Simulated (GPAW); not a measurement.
# CsSnI3 (Pm-3m) in GPAW: equation of state

How stiff is CsSnI3 in PBEsol, and what volume does it want? The cell is scaled to several volumes.

Everything below comes from runs of GPAW 26.7.0. Logs are shortened: lines on timing, memory, paths and dates and some standing lists are left out, and cuts for length are marked. The log counts tension as positive stress, the text compression.

### 1 The structure

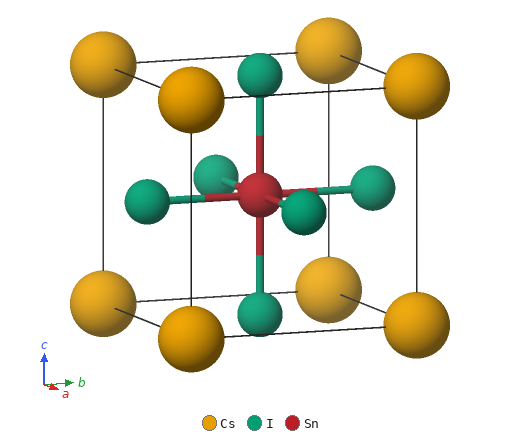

The structure, seen slightly off an axis (caesium amber, iodine teal, tin red).

### 2 Equation of state, PBEsol

Input file run.py:

```python
from ase import Atoms
from ase.eos import EquationOfState
from ase.io import Trajectory
from ase.units import GPa
from gpaw import GPAW, PW, setup_paths

setup_paths.insert(0, '.')

atoms = Atoms(['Cs', 'I', 'I', 'I', 'Sn'],
              cell=[[6.2057, 0.0, 0.0],
                    [0.0, 6.2057, 0.0],
                    [0.0, 0.0, 6.2057]],
              scaled_positions=[[0.0, 0.0, 0.0],
                                [0.5, 0.5, 0.0],
                                [0.5, 0.0, 0.5],
                                [0.0, 0.5, 0.5],
                                [0.5, 0.5, 0.5]],
              pbc=True)

traj = Trajectory('eos.traj', 'w')
volumes, energies = [], []
for x in [0.94, 0.96, 0.98, 1.0, 1.02, 1.04, 1.06]:
    a = atoms.copy()
    a.set_cell(atoms.cell * x**(1 / 3), scale_atoms=True)
    calc = GPAW(mode=PW(600),
                xc='PBEsol',
                kpts={'size': (5, 5, 5), 'gamma': True},
                occupations={'name': 'fermi-dirac', 'width': 0.05},
                nbands=37,
                convergence={'density': 1e-05, 'energy': 1e-05},
                maxiter=150,
                txt=f'eos-{x:.2f}.txt')
    a.calc = calc
    energies.append(a.get_potential_energy(force_consistent=True))
    volumes.append(a.get_volume())
    p = -a.get_stress()[:3].mean() / GPa
    calc.write(f'eos-{x:.2f}.gpw')
    traj.write(a)
    print(f'{x:.2f} {volumes[-1]:10.4f} A^3 {energies[-1]:14.6f} eV {p:9.3f} GPa', flush=True)

v0, e0, B = EquationOfState(volumes, energies, eos='birchmurnaghan').fit()
print(f'V0 = {v0:.4f} A^3, E0 = {e0:.6f} eV, B0 = {B / GPa:.2f} GPa')
```

Potentials or basis: PAW data sets generated in the run's folder for this functional, pw.

Command:

```bash
$ gpaw-setup -f PBEsol Cs I Sn
$ OMP_NUM_THREADS=1 python run.py
```

The program printed:

```text
__  _  _
 | _ |_)|_||  |
 |__||  | ||/\| - 26.7.0

Input parameters:
  mode=PW(ecut=600.0),
  convergence={'density': 1e-05, 'energy': 1e-05},
  kpts=MonkhorstPack(size=(5, 5, 5), gamma=True),
  maxiter=150,
  nbands=37,
  occupations=Occupations(name='fermi-dirac', width=0.05),
  xc=XC(name='PBEsol')

Diagonalizing LCAO Hamiltonian
Converting LCAO to pw mode
     .--------------.
    /|              |
   / |              |
  /  |              |
 *   |              |
 |   |              |
 | I |    Sn        |
 |   .--------------.
 |  /   I          /
 | /      I       /
 |/              /
 Cs-------------*

Atoms  # Å, Bohr magnetons
|   | symbol |        x |        y |        z |    initial magnetic moments |
|---|--------|----------|----------|----------|-----------------------------|
| 0 |     Cs | 0.000000 | 0.000000 | 0.000000 | ( 0.0000,  0.0000,  0.0000) |
| 1 |      I | 3.039509 | 3.039509 | 0.000000 | ( 0.0000,  0.0000,  0.0000) |
| 2 |      I | 3.039509 | 0.000000 | 3.039509 | ( 0.0000,  0.0000,  0.0000) |
| 3 |      I | 0.000000 | 3.039509 | 3.039509 | ( 0.0000,  0.0000,  0.0000) |
| 4 |     Sn | 3.039509 | 3.039509 | 3.039509 | ( 0.0000,  0.0000,  0.0000) |

Unit cell  # Å
| periodic |        x |        y |        z |  lengths |    angles |
|----------|----------|----------|----------|----------|-----------|
|      yes | 6.079018 | 0.000000 | 0.000000 | 6.079018 | 90.000000 |
|      yes | 0.000000 | 6.079018 | 0.000000 | 6.079018 | 90.000000 |
|      yes | 0.000000 | 0.000000 | 6.079018 | 6.079018 | 90.000000 |

Number of symmetries: 48
Symmetry operations  # r_c * U_cc + t_c -> r_c
|    | kind |            matrix            |
|----|------|------------------------------|
|  0 |  E   |  1, 0, 0,  0, 1, 0,  0, 0, 1 |
|  1 |  σ   |  1, 0, 0,  0, 1, 0,  0, 0,-1 |
|  2 |  σ   |  1, 0, 0,  0, 0, 1,  0, 1, 0 |
|  3 |  C4  |  1, 0, 0,  0, 0, 1,  0,-1, 0 |
|  4 |  C4  |  1, 0, 0,  0, 0,-1,  0, 1, 0 |
|  5 |  σ   |  1, 0, 0,  0, 0,-1,  0,-1, 0 |
|  6 |  σ   |  1, 0, 0,  0,-1, 0,  0, 0, 1 |
|  7 |  C2  |  1, 0, 0,  0,-1, 0,  0, 0,-1 |
|  8 |  σ   |  0, 1, 0,  1, 0, 0,  0, 0, 1 |
|  9 |  C2  |  0, 1, 0,  1, 0, 0,  0, 0,-1 |
| 10 |  C3  |  0, 1, 0,  0, 0, 1,  1, 0, 0 |
| 11 |  S6  |  0, 1, 0,  0, 0, 1, -1, 0, 0 |
| 12 |  S6  |  0, 1, 0,  0, 0,-1,  1, 0, 0 |
| 13 |  C3  |  0, 1, 0,  0, 0,-1, -1, 0, 0 |
| 14 |  C4  |  0, 1, 0, -1, 0, 0,  0, 0, 1 |
| 15 |  S4  |  0, 1, 0, -1, 0, 0,  0, 0,-1 |
| 16 |  C3  |  0, 0, 1,  1, 0, 0,  0, 1, 0 |
| 17 |  S6  |  0, 0, 1,  1, 0, 0,  0,-1, 0 |
| 18 |  σ   |  0, 0, 1,  0, 1, 0,  1, 0, 0 |
| 19 |  C4  |  0, 0, 1,  0, 1, 0, -1, 0, 0 |
| 20 |  C2  |  0, 0, 1,  0,-1, 0,  1, 0, 0 |
| 21 |  S4  |  0, 0, 1,  0,-1, 0, -1, 0, 0 |
| 22 |  S6  |  0, 0, 1, -1, 0, 0,  0, 1, 0 |
| 23 |  C3  |  0, 0, 1, -1, 0, 0,  0,-1, 0 |
| 24 |  S6  |  0, 0,-1,  1, 0, 0,  0, 1, 0 |
| 25 |  C3  |  0, 0,-1,  1, 0, 0,  0,-1, 0 |
| 26 |  C4  |  0, 0,-1,  0, 1, 0,  1, 0, 0 |
| 27 |  σ   |  0, 0,-1,  0, 1, 0, -1, 0, 0 |
| 28 |  S4  |  0, 0,-1,  0,-1, 0,  1, 0, 0 |
| 29 |  C2  |  0, 0,-1,  0,-1, 0, -1, 0, 0 |
| 30 |  C3  |  0, 0,-1, -1, 0, 0,  0, 1, 0 |
| 31 |  S6  |  0, 0,-1, -1, 0, 0,  0,-1, 0 |
| 32 |  C4  |  0,-1, 0,  1, 0, 0,  0, 0, 1 |
| 33 |  S4  |  0,-1, 0,  1, 0, 0,  0, 0,-1 |
| 34 |  S6  |  0,-1, 0,  0, 0, 1,  1, 0, 0 |
| 35 |  C3  |  0,-1, 0,  0, 0, 1, -1, 0, 0 |
| 36 |  C3  |  0,-1, 0,  0, 0,-1,  1, 0, 0 |
[... 60 lines left out ...]
    valence: 9
    core:    46
    charge:  0.0  # [|e|]
    compensation charges:
      type: gauss
      rc: 0.33  # [Å]
      lmax: 2
    cutoffs:
      filter: 2.06  # [Å]
      core: 2.51  # [Å]
    projectors
    | kind |    occ | energy [eV] | rcut [Å] |
    |------|--------|-------------|----------|
    |   5s |  2.000 |     -26.762 |    1.164 |
    |   6s |  1.000 |      -2.083 |    1.164 |
    |   5p |  6.000 |     -13.550 |    1.058 |
    |    p |        |      13.661 |    1.058 |
    |    d |        |       0.000 |    1.058 |

    Using partial waves for Cs as LCAO basis

  I:
    name:    Iodine
    Z:       53.0
    valence: 7
    core:    46
    charge:  0.0  # [|e|]
    compensation charges:
      type: gauss
      rc: 0.37  # [Å]
      lmax: 2
    cutoffs:
      filter: 2.06  # [Å]
      core: 2.90  # [Å]
    projectors
    | kind |    occ | energy [eV] | rcut [Å] |
    |------|--------|-------------|----------|
    |   5s |  2.000 |     -17.423 |    1.164 |
    |   5p |  5.000 |      -7.100 |    1.164 |
    |    s |        |       9.788 |    1.164 |
    |    p |        |      20.112 |    1.164 |
    |    d |        |       0.000 |    1.164 |

    Using partial waves for I as LCAO basis

  Sn:
    name:    Tin
    Z:       50.0
    valence: 14
    core:    36
    charge:  0.0  # [|e|]
    compensation charges:
      type: gauss
      rc: 0.38  # [Å]
      lmax: 2
    cutoffs:
      filter: 2.23  # [Å]
      core: 2.35  # [Å]
    projectors
    | kind |    occ | energy [eV] | rcut [Å] |
    |------|--------|-------------|----------|
    |   5s |  2.000 |     -10.584 |    1.201 |
    |   5p |  2.000 |      -3.711 |    1.270 |
    |   4d | 10.000 |     -25.798 |    1.185 |
    |    s |        |      16.628 |    1.201 |
    |    p |        |      23.501 |    1.270 |
    |    d |        |       1.413 |    1.185 |

    Using partial waves for Sn as LCAO basis

Reference energy: -960030.973648  # eV

eigensolver:
[... 31 lines left out ...]

SCF iterations
|iter     | |      energy | eigst |  dens |
|---------|-|-------------|-------|-------|
|iter:   1| |  -15.391836 | -0.07 |       |
|iter:   2| |  -15.408454 | -2.06 | -1.45 |
|iter:   3| |  -15.248688 | -2.57 | -1.48 |
|iter:   4| |  -15.234336 | -3.36 | -1.91 |
|iter:   5| |  -15.233475 | -4.20 | -2.36 |
|iter:   6| |  -15.233530 | -5.40 | -3.14 |
|iter:   7| |  -15.233542c| -6.42 | -3.65 |
|iter:   8| |  -15.233544c| -7.30 | -4.14 |
|iter:   9| |  -15.233544c| -7.74c| -5.02c|

Converged in 9 steps
Energy contributions relative to reference atoms: (reference = -960030.973648)

Energy contributions:
  Kinetic:          23.693767
  Coulomb:         -23.395560
  Zero:             -0.101130
  External:          0.000000
  Xc:              -15.430621
  Entropy:          -0.000000
  Spinorbit:         0.000000
  ----------------------------
  Free energy:     -15.233544
  Extrapolated:    -15.233544

dipole moment: (-64.033408, -64.033408, -64.033408)  # |e|*Ang

Fermi level: 3.887
Eigenvalues  # (at kpt = [0.000, 0.000, 0.000])
| band index |      eig [eV] | occ [0-2] |
|------------|---------------|-----------|
|          0 |       -18.353 |     2.000 |
|        ... |               |           |
|         14 |        -1.161 |     2.000 |
|         15 |        -1.161 |     2.000 |
|         16 |         1.415 |     2.000 |
|         17 |         1.415 |     2.000 |
|         18 |         1.415 |     2.000 |
|         19 |         1.610 |     2.000 |
[... 8 lines left out ...]
|         28 |         8.973 |     0.000 |
|         29 |         8.973 |     0.000 |
|        ... |               |           |
|         36 |        12.448 |     0.000 |

Gap: 1.662 eV
Transition (v -> c):
  (s=0, k=9, n=21, [0.40, 0.40, 0.40]) -> (s=0, k=9, n=22, [0.40, 0.40, 0.40])
No difference between direct/indirect transitions

Stress tensor  # eV/Ang^3
|         x |         y |         z |
|-----------|-----------|-----------|
| -0.002362 |  0.000000 |  0.000000 |
|  0.000000 | -0.002362 |  0.000000 |
|  0.000000 |  0.000000 | -0.002362 |

# Writing to eos-0.94.gpw (mode='')
```

Wall time 4.2 min (1 thread of Intel Xeon Platinum 8375C at 2.90GHz (Ice Lake), shared host); peak memory 0.42 GiB.

Results:

```yaml
Equilibrium_volume: 45.84 Å³/atom
Bulk_modulus: 18.3 GPa
Pressure_derivative_of_the_bulk_modulus: 4.8
```

Energy against volume, from the lowest point:
| volume (Å³/atom) | energy (meV/atom) |
| --- | --- |
| 44.929 | 1.07 |
| 45.885 | 0.00 |
| 46.841 | 1.19 |
| 47.797 | 4.39 |
| 48.753 | 9.36 |
| 49.709 | 15.90 |
| 50.665 | 23.85 |

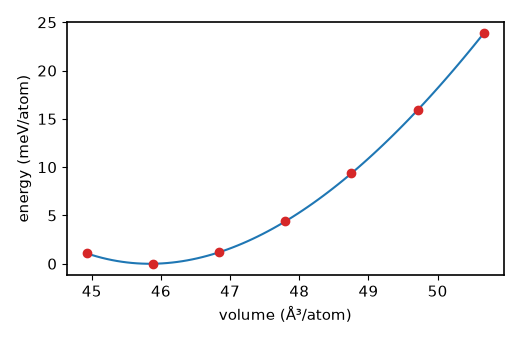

Energy against volume with the fitted curve.

Caveat: the cell was measured hot, at 500 K.
